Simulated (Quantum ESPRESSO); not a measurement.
# CaH2O2: band-structure run (part 2 of 2)

The same run, continued: CaH2O2 (P-3m1, 5 atoms in the cell); Kohn-Sham DFT of a periodic cell, PBEsol, GBRV 1.5 PBEsol, no spin polarisation (Quantum ESPRESSO 7.5); cutoff 612.26 eV, 9×9×6 k-mesh, fermi-dirac of 0.05 eV. The structure derives from an entry of the Crystallography Open Database.

Geometry of the input (Å; fractional positions):
```
3.5890  0.0000  0.0000
-1.7945  3.1082  0.0000
0.0000  0.0000  4.9110
Ca 0.0000  0.0000  0.0000
O  0.6667  0.3333  0.2341
O  0.3333  0.6667  0.7659
H  0.6667  0.3333  0.4285
H  0.3333  0.6667  0.5715
```

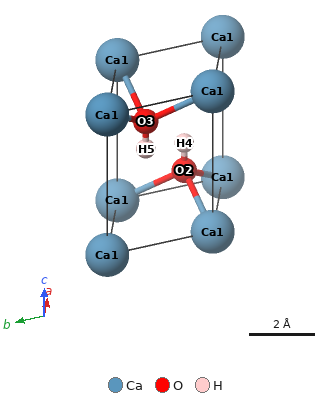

Figure 1. The input geometry (ball-and-stick view of the cell of the calculation, seen at an oblique angle; atoms are numbered from 1 in the order of the input). An atom can appear more than once, as a periodic image.

What the program printed, continued:
```
   -34.0910 -15.7624 -15.0777 -15.0777 -14.4022 -13.3705  -2.5720  -0.8063
     1.7126   1.7126   2.7568   2.7568   7.2187  10.2381  10.6995  10.6995
    11.3112  12.5570  12.5570

          k = 0.0000 0.0000 0.2873 (  1892 PWs)   bands (ev):

   -34.0909 -15.8262 -15.0775 -15.0775 -14.1949 -13.5229  -2.2766  -1.2364
     1.7869   1.7869   2.6592   2.6592   7.9330  10.1014  10.6205  10.6205
    11.3243  12.6630  12.6630

          k = 0.0000 0.0000-0.4310 (  1904 PWs)   bands (ev):

   -34.0908 -15.8550 -15.0774 -15.0774 -14.0485 -13.6451  -1.9614  -1.6146
     1.8308   1.8308   2.6037   2.6037   8.4243   9.9797  10.5821  10.5821
    11.1426  12.7172  12.7172

          k = 0.0000 0.1513 0.0000 (  1883 PWs)   bands (ev):

   -34.0864 -15.6877 -15.2814 -15.0876 -14.2871 -13.3697  -2.5790  -0.7126
     1.7031   1.7141   2.5018   2.7436   7.2985  10.1352  10.3304  10.8598
    11.8183  12.5489  12.7468

          k = 0.0000 0.1513 0.1437 (  1884 PWs)   bands (ev):

   -34.0863 -15.7241 -15.2644 -15.0875 -14.2144 -13.4265  -2.4815  -0.8870
     1.6974   1.7900   2.5508   2.6417   7.5511   9.9812  10.5579  10.8480
    11.7031  12.6301  12.7712

          k = 0.0000 0.1513 0.2873 (  1890 PWs)   bands (ev):

   -34.0862 -15.7828 -15.2420 -15.0872 -14.0431 -13.5676  -2.2159  -1.3014
     1.7722   1.8680   2.5427   2.5439   8.1295   9.9883  10.5904  10.7780
    11.5176  12.7252  12.7915

          k = 0.0000 0.1513-0.4310 (  1892 PWs)   bands (ev):

   -34.0861 -15.8072 -15.2343 -15.0871 -13.9113 -13.6850  -1.9205  -1.6692
     1.8487   1.8722   2.4665   2.5667   8.5002  10.0982  10.4431  10.7209
    11.3419  12.7385  12.8081

          k = 0.0000 0.3027 0.0000 (  1879 PWs)   bands (ev):

   -34.0744 -15.6506 -15.5194 -15.1122 -13.9921 -13.5061  -2.3197  -0.9195
     1.6761   1.8050   1.9605   2.5962   8.1231   9.6228  10.3293  11.1782
    12.3171  12.6779  13.4975

          k = 0.0000 0.3027 0.1437 (  1883 PWs)   bands (ev):

   -34.0744 -15.6897 -15.4897 -15.1121 -13.9054 -13.5869  -2.2275  -1.0860
     1.6807   1.9224   2.0355   2.4491   8.3356   9.5265  10.6662  11.1900
    12.0251  12.7641  13.3670

          k = 0.0000 0.3027 0.2873 (  1888 PWs)   bands (ev):

   -34.0742 -15.7105 -15.4835 -15.1118 -13.7771 -13.7016  -2.0322  -1.4552
     1.7796   1.9779   2.1480   2.3791   8.6845   9.6677  10.8041  11.1417
    11.8456  12.8253  13.2262

          k = 0.0000 0.3027-0.4310 (  1872 PWs)   bands (ev):

   -34.0742 -15.7005 -15.4987 -15.1116 -13.8395 -13.6313  -1.8491  -1.7372
     1.8738   1.9097   2.1444   2.4980   8.8090  10.0115  10.5061  11.0829
    11.8984  12.7996  13.0565

          k = 0.0000 0.4540 0.0000 (  1884 PWs)   bands (ev):

   -34.0608 -15.8706 -15.3938 -15.1400 -13.9101 -13.5372  -1.9910  -1.1679
     1.2216   1.8948   1.9287   2.4119   8.8505   9.4049  10.4302  11.5809
    12.6323  12.8564  13.7405

          k = 0.0000 0.4540 0.1437 (  1873 PWs)   bands (ev):

   -34.0607 -15.8755 -15.3922 -15.1398 -13.8386 -13.6102  -1.8914  -1.3309
     1.3504   1.8453   2.0795   2.2397   8.9537   9.4441  10.9069  11.5976
    12.3764  12.9160  13.1339

          k = 0.0000 0.4540 0.2873 (  1887 PWs)   bands (ev):

   -34.0606 -15.8564 -15.4110 -15.1394 -13.9176 -13.5310  -1.7899  -1.6143
     1.6357   1.8317   2.0016   2.3120   9.3130   9.5181  11.2110  11.5683
    12.2504  12.8095  12.9272

          k = 0.0000 0.4540-0.4310 (  1894 PWs)   bands (ev):

   -34.0606 -15.8295 -15.4345 -15.1393 -14.0118 -13.4346  -1.9107  -1.6095
     1.7401   1.8586   1.9175   2.4707   9.4080   9.7766  10.8330  11.5227
    12.3837  12.8801  13.2880

          k = 0.0000 0.6053 0.0000 (  1890 PWs)   bands (ev):

   -34.0518 -16.0061 -15.2658 -15.1580 -14.0246 -13.4412  -1.6840  -1.4131
     0.8920   1.9305   2.0665   2.2361   8.8142   9.9544  10.5012  11.8791
    12.4001  12.9940  13.7134

          k = 0.0000 0.6053 0.1437 (  1893 PWs)   bands (ev):

   -34.0518 -16.0012 -15.2669 -15.1578 -14.0351 -13.4376  -1.6360  -1.5344
     1.0275   1.9008   2.0537   2.2424   8.9254   9.9764  10.9152  11.8804
    12.2937  13.0021  13.1588

          k = 0.0000 0.6053 0.2873 (  1885 PWs)   bands (ev):

   -34.0517 -15.9815 -15.2737 -15.1574 -14.1094 -13.3767  -1.8233  -1.5183
     1.3329   1.8616   1.9056   2.3918   9.3034  10.1007  11.3604  11.8584
    11.9733  12.7774  12.9732

          k = 0.0000 0.6053-0.4310 (  1884 PWs)   bands (ev):

   -34.0516 -15.9662 -15.2800 -15.1572 -14.1649 -13.3278  -1.9561  -1.4829
     1.5091   1.8244   1.8458   2.4807   9.5771  10.2647  11.1169  11.8239
    11.8349  12.9381  13.2252

          k = 0.1311 0.2270 0.0000 (  1869 PWs)   bands (ev):

   -34.0780 -15.6182 -15.5050 -15.1115 -14.0547 -13.4709  -2.4005  -0.8569
     1.7383   1.7622   2.0699   2.6407   7.8907   9.8397  10.1661  11.1430
    12.1749  12.6526  13.2890

          k = 0.1311 0.2270 0.1437 (  1879 PWs)   bands (ev):

   -34.0780 -15.6519 -15.4811 -15.1114 -14.0106 -13.5064  -2.3315  -1.0178
     1.7126   1.8690   2.1130   2.6053   8.0505   9.8166  10.3520  11.1047
    12.0911  12.7115  13.1966

          k = 0.1311 0.2270 0.2873 (  1887 PWs)   bands (ev):

   -34.0779 -15.7002 -15.4518 -15.1110 -13.8951 -13.6052  -2.1274  -1.3881
     1.7658   1.9621   2.1983   2.5304   8.4438   9.9425  10.4941  11.0237
    11.8795  12.7934  13.0134

          k = 0.1311 0.2270-0.4310 (  1888 PWs)   bands (ev):

   -34.0778 -15.7201 -15.4411 -15.1109 -13.7556 -13.7365  -1.8468  -1.7448
     1.8429   1.9279   2.2870   2.4686   8.7003  10.2414  10.2556  10.9840
    11.7303  12.8201  12.9404

          k = 0.1311 0.3783 0.0000 (  1874 PWs)   bands (ev):

   -34.0652 -15.7521 -15.4910 -15.1547 -13.8359 -13.5948  -2.1107  -1.0782
     1.4897   1.7974   1.8408   2.5050   8.6979   9.5443  10.1228  11.5312
    12.4985  12.8532  13.7726

          k = 0.1311 0.3783 0.1437 (  1882 PWs)   bands (ev):

   -34.0652 -15.7569 -15.4901 -15.1546 -13.7491 -13.6803  -2.0433  -1.2248
     1.5993   1.7459   1.9893   2.3835   8.8453   9.4929  10.4665  11.5400
    12.3068  12.8911  13.4862

          k = 0.1311 0.3783 0.2873 (  1881 PWs)   bands (ev):

   -34.0651 -15.7382 -15.5139 -15.1541 -13.8038 -13.6209  -1.9174  -1.5271
     1.7479   1.8221   2.1303   2.2590   9.1087   9.6652  10.7394  11.4329
    12.1848  12.9126  13.3568

          k = 0.1311 0.3783-0.4310 (  1880 PWs)   bands (ev):

   -34.0650 -15.7076 -15.5457 -15.1537 -13.8801 -13.5409  -1.8389  -1.7027
     1.7488   1.9537   2.0520   2.3598   9.1946   9.9900  10.5379  11.3424
    12.2824  12.9781  13.2438

          k = 0.1311 0.5297 0.0000 (  1893 PWs)   bands (ev):

   -34.0539 -15.9223 -15.3548 -15.2006 -13.8892 -13.5179  -1.8069  -1.3103
     1.0698   1.7896   1.9413   2.3983   9.0539   9.6650  10.2818  11.8265
    12.5472  13.0551  13.6659

          k = 0.1311 0.5297 0.1437 (  1882 PWs)   bands (ev):

   -34.0539 -15.9205 -15.3543 -15.2013 -13.8739 -13.5387  -1.7352  -1.4470
     1.2001   1.7402   2.0636   2.2727   9.1178   9.7444  10.6882  11.8736
    12.4258  12.9924  13.1575

          k = 0.1311 0.5297 0.2873 (  1886 PWs)   bands (ev):

   -34.0538 -15.9008 -15.3667 -15.2011 -13.9498 -13.4716  -1.7505  -1.5955
     1.4860   1.7297   2.0509   2.2553   9.4689   9.8881  11.1217  11.7661
    12.2926  12.5922  13.1563

          k = 0.1311 0.5297-0.4310 (  1888 PWs)   bands (ev):

   -34.0537 -15.8816 -15.3811 -15.2003 -14.0166 -13.4079  -1.8890  -1.5545
     1.5941   1.8175   1.9314   2.3459   9.7604  10.0296  10.9108  11.5787
    12.3347  12.7839  13.3325

          k = 0.1311 0.6810 0.0000 (  1880 PWs)   bands (ev):

   -34.0495 -15.9827 -15.2702 -15.2415 -13.9553 -13.4562  -1.5818  -1.5048
     0.9133   1.7825   1.9966   2.3502   8.9684  10.0504  10.3446  11.9421
    12.2852  13.1303  13.7242

          k = 0.1311 0.6810 0.1437 (  1885 PWs)   bands (ev):

   -34.0494 -15.9738 -15.2707 -15.2435 -13.9902 -13.4291  -1.6948  -1.4726
     1.0387   1.7781   1.9956   2.3512   9.1289  10.1159  10.4940  11.8640
    12.3867  13.1137  13.4160

          k = 0.1311 0.6810 0.2873 (  1882 PWs)   bands (ev):

   -34.0493 -15.9556 -15.2716 -15.2477 -14.0526 -13.3827  -1.8426  -1.4754
     1.3200   1.7545   1.9691   2.3498   9.5101  10.3531  10.8615  11.7004
    12.2564  12.8877  13.1854

          k = 0.1311 0.6810-0.4310 (  1898 PWs)   bands (ev):

   -34.0493 -15.9463 -15.2718 -15.2501 -14.0813 -13.3623  -1.9047  -1.4840
     1.5101   1.7290   1.9127   2.3512   9.7288  10.6297  11.2694  11.5262
    11.6296  12.8374  13.3843

          k = 0.2621 0.4540 0.0000 (  1879 PWs)   bands (ev):

   -34.0548 -15.8339 -15.4653 -15.2183 -13.7080 -13.6545  -1.8568  -1.2708
     1.2522   1.6907   1.7896   2.4957   9.3206   9.6800   9.8411  11.8243
    12.5728  13.1500  13.6526

          k = 0.2621 0.4540 0.1437 (  1886 PWs)   bands (ev):

   -34.0547 -15.8230 -15.4732 -15.2188 -13.7809 -13.5854  -1.8557  -1.3550
     1.3566   1.6889   1.8679   2.4311   9.4252   9.7212  10.0741  11.7886
    12.5669  13.0393  13.5863

          k = 0.2621 0.4540 0.2873 (  1879 PWs)   bands (ev):

   -34.0546 -15.7994 -15.4910 -15.2195 -13.8523 -13.5217  -1.8358  -1.5280
     1.5417   1.7731   1.9920   2.2587   9.7129   9.9148  10.4718  11.6220
    12.5365  12.9058  13.5350

          k = 0.2621 0.4540-0.4310 (  1878 PWs)   bands (ev):

   -34.0546 -15.7864 -15.5011 -15.2198 -13.8794 -13.4985  -1.8015  -1.6336
     1.6012   1.9539   2.0436   2.0728   9.8850  10.1463  10.5700  11.4494
    12.5774  13.0321  13.3588

          k = 0.2621 0.6053 0.0000 (  1882 PWs)   bands (ev):

   -34.0479 -15.8652 -15.4886 -15.2336 -13.7709 -13.5532  -1.6412  -1.4466
     1.0976   1.6331   1.7360   2.5280   9.4133   9.8735  10.0601  11.8898
    12.2647  13.3827  13.6555

          k = 0.2621 0.6053 0.1437 (  1882 PWs)   bands (ev):

   -34.0479 -15.8598 -15.4868 -15.2356 -13.7849 -13.5484  -1.6387  -1.5083
     1.2058   1.6194   1.8082   2.4396   9.5229  10.0131  10.2913  11.8897
    12.2489  13.2605  13.4407

          k = 0.2621 0.6053 0.2873 (  1891 PWs)   bands (ev):

   -34.0478 -15.8441 -15.4877 -15.2391 -13.8359 -13.5154  -1.7093  -1.5583
     1.4554   1.6560   1.8976   2.2332   9.8943  10.3510  10.7524  11.7570
    12.1742  12.7990  13.3123

          k = 0.2621 0.6053-0.4310 (  1896 PWs)   bands (ev):

   -34.0477 -15.8337 -15.4907 -15.2407 -13.8678 -13.4922  -1.7718  -1.5576
     1.5785   1.7518   1.9550   2.0473  10.1581  10.7966  10.9574  11.3139
    12.1020  12.7957  13.0960

          k = 0.3932 0.6810 0.0000 (  1875 PWs)   bands (ev):

   -34.0455 -15.7048 -15.7048 -15.2277 -13.6421 -13.6421  -1.5394  -1.5394
     1.1901   1.5679   1.5679   2.5962   9.6427   9.9467   9.9467  11.9570
    11.9570  13.6129  13.6129

          k = 0.3932 0.6810 0.1437 (  1887 PWs)   bands (ev):

   -34.0455 -15.7008 -15.7008 -15.2295 -13.6477 -13.6477  -1.5643  -1.5643
     1.2781   1.6053   1.6053   2.4969   9.8504  10.0894  10.0894  11.9583
    11.9583  13.4927  13.4927

          k = 0.3932 0.6810 0.2873 (  1899 PWs)   bands (ev):

   -34.0454 -15.6929 -15.6929 -15.2330 -13.6587 -13.6587  -1.6123  -1.6123
     1.5189   1.6779   1.6779   2.2342  10.4351  10.4424  10.4424  11.9431
    11.9432  12.9432  13.1920

          k = 0.3932 0.6810-0.4310 (  1926 PWs)   bands (ev):

   -34.0454 -15.6889 -15.6889 -15.2347 -13.6643 -13.6643  -1.6355  -1.6355
     1.7132   1.7132   1.7849   1.9575  10.6792  10.6792  11.0239  11.9104
    11.9104  12.0898  12.9986

          k = 0.0000 0.1513-0.1437 (  1884 PWs)   bands (ev):

   -34.0863 -15.7199 -15.2674 -15.0874 -14.2255 -13.4155  -2.4914  -0.8850
     1.7018   1.7880   2.4545   2.7607   7.5175  10.1259  10.4088  10.8001
    11.8375  12.5612  12.7655

          k = 0.0000 0.1513-0.2873 (  1890 PWs)   bands (ev):

   -34.0862 -15.7793 -15.2442 -15.0872 -14.0607 -13.5500  -2.2308  -1.2939
     1.7604   1.8847   2.4224   2.6808   8.0929  10.1117  10.4917  10.7312
    11.5954  12.6557  12.8004

          k = 0.0000 0.3027-0.1437 (  1883 PWs)   bands (ev):

   -34.0744 -15.6248 -15.5507 -15.1120 -14.0061 -13.4838  -2.2956  -1.0606
     1.7449   1.8011   1.9859   2.6715   8.1819   9.8748  10.2174  11.1172
    12.4841  12.6534  13.3300

          k = 0.0000 0.3027-0.2873 (  1888 PWs)   bands (ev):

   -34.0742 -15.6612 -15.5289 -15.1117 -13.9477 -13.5285  -2.1380  -1.3892
     1.7710   1.9843   2.0066   2.6305   8.5061  10.0954  10.3234  11.0703
    12.2519  12.7139  13.0162

          k = 0.0000 0.4540-0.1437 (  1873 PWs)   bands (ev):

   -34.0607 -15.8454 -15.4156 -15.1397 -14.0065 -13.4387  -2.0613  -1.2323
     1.3352   1.8198   1.9911   2.5368   8.9361   9.5725  10.2558  11.5340
    12.8102  12.8541  14.0552

          k = 0.0000 0.4540-0.2873 (  1887 PWs)   bands (ev):

   -34.0606 -15.8232 -15.4378 -15.1394 -14.0460 -13.3986  -2.0486  -1.4224
     1.5621   1.7932   2.0315   2.5577   9.1514   9.8398  10.4323  11.5052
    12.8226  12.9533  13.1868

          k = 0.0000 0.6053-0.1437 (  1893 PWs)   bands (ev):

   -34.0518 -15.9915 -15.2719 -15.1578 -14.0898 -13.3822  -1.8306  -1.3781
     1.0259   1.9189   1.9718   2.3914   9.0250  10.0873  10.2839  11.8555
    12.6322  12.9567  13.6223

          k = 0.0000 0.6053-0.2873 (  1885 PWs)   bands (ev):

   -34.0517 -15.9713 -15.2792 -15.1574 -14.1554 -13.3301  -1.9506  -1.4273
     1.3079   1.8300   1.9547   2.4816   9.4045  10.2512  10.4720  11.8333
    12.6031  12.9297  13.1665

          k =-0.1311 0.3783-0.1437 (  1882 PWs)   bands (ev):

   -34.0652 -15.7266 -15.5179 -15.1543 -13.9002 -13.5267  -2.1150  -1.1888
     1.5726   1.7735   1.9271   2.5326   8.7495   9.7674  10.0783  11.4637
    12.5181  12.9074  13.7481

          k =-0.1311 0.3783-0.2873 (  1881 PWs)   bands (ev):

   -34.0651 -15.6998 -15.5499 -15.1538 -13.9158 -13.5063  -2.0297  -1.4483
     1.6934   1.8458   2.0357   2.4689   8.9803   9.9845  10.3221  11.3785
    12.4066  13.0344  13.2576

          k =-0.1311 0.5297-0.1437 (  1882 PWs)   bands (ev):

   -34.0539 -15.9044 -15.3680 -15.1998 -13.9689 -13.4411  -1.8973  -1.3313
     1.1841   1.8133   1.9272   2.4554   9.2729   9.7508  10.1624  11.7429
    12.6825  13.0401  13.8443

          k =-0.1311 0.5297-0.2873 (  1886 PWs)   bands (ev):

   -34.0538 -15.8834 -15.3818 -15.1997 -14.0235 -13.3951  -1.9439  -1.4461
     1.4235   1.7938   1.9860   2.4196   9.5940   9.9840  10.4020  11.6404
    12.6584  13.1903  13.2461

          k =-0.2621 0.6053-0.1437 (  1882 PWs)   bands (ev):

   -34.0479 -15.8553 -15.4911 -15.2352 -13.8122 -13.5204  -1.7015  -1.4543
     1.1950   1.6961   1.7365   2.4646   9.6295   9.9603  10.1713  11.7989
    12.3694  13.2444  13.6069

          k =-0.2621 0.6053-0.2873 (  1891 PWs)   bands (ev):

   -34.0478 -15.8394 -15.4923 -15.2387 -13.8570 -13.4936  -1.7642  -1.5121
     1.4236   1.7284   1.8449   2.2638  10.0176  10.3374  10.5542  11.5793
    12.4743  12.9820  13.1164

     the Fermi energy is     5.3403 ev

!    total energy              =    -142.00832307 Ry
     estimated scf accuracy    <          6.6E-10 Ry
     smearing contrib. (-TS)   =      -0.00000000 Ry
     internal energy E=F+TS    =    -142.00832307 Ry

     The total energy is F=E-TS. E is the sum of the following terms:
     one-electron contribution =     -65.03059379 Ry
     hartree contribution      =      41.87489880 Ry
     xc contribution           =     -27.76614230 Ry
     ewald contribution        =     -91.08648579 Ry

     convergence has been achieved in   9 iterations

     Forces acting on atoms (cartesian axes, Ry/au):

     atom    1 type  1   force =     0.00000000   -0.00000000    0.00000000
     atom    2 type  2   force =    -0.00000000   -0.00000000   -0.06677846
     atom    3 type  2   force =     0.00000000    0.00000000    0.06677846
     atom    4 type  3   force =     0.00000000    0.00000000    0.06319545
     atom    5 type  3   force =    -0.00000000   -0.00000000   -0.06319545

     Total force =     0.130023     Total SCF correction =     0.000074

     Computing stress (Cartesian axis) and pressure

          total   stress  (Ry/bohr**3)                   (kbar)     P=       13.57
  -0.00011057  -0.00000000   0.00000000          -16.27       -0.00        0.00
  -0.00000000  -0.00011057   0.00000000           -0.00      -16.27        0.00
   0.00000000   0.00000000   0.00049796            0.00        0.00       73.25

=------------------------------------------------------------------------------=
   JOB DONE.
=------------------------------------------------------------------------------=
```

Key numbers:

```json
{"quantity": "outcome", "value": "converged"}
{"quantity": "space group (tolerance 0.01 Å)", "value": "P-3m1 (164)"}
{"quantity": "electrons treated", "value": "24"}
{"quantity": "free energy", "value": "−1932.1217 eV"}
{"quantity": "Fermi energy", "value": "5.340 eV"}
{"quantity": "gap on the k-point mesh", "value": "4.12 eV"}
{"quantity": "gap on the band path", "value": "4.12 eV"}
{"quantity": "pressure", "value": "1.36 GPa"}
{"quantity": "largest force (length of the vector)", "value": "1.717 eV/Å"}
{"quantity": "hardware", "value": "2 threads of Intel Xeon (Granite Rapids), 16 GiB of memory available, shared host"}
{"quantity": "wall time", "value": "19 s (CPU time 38 s)"}
{"quantity": "peak memory", "value": "0.36 GiB"}
```
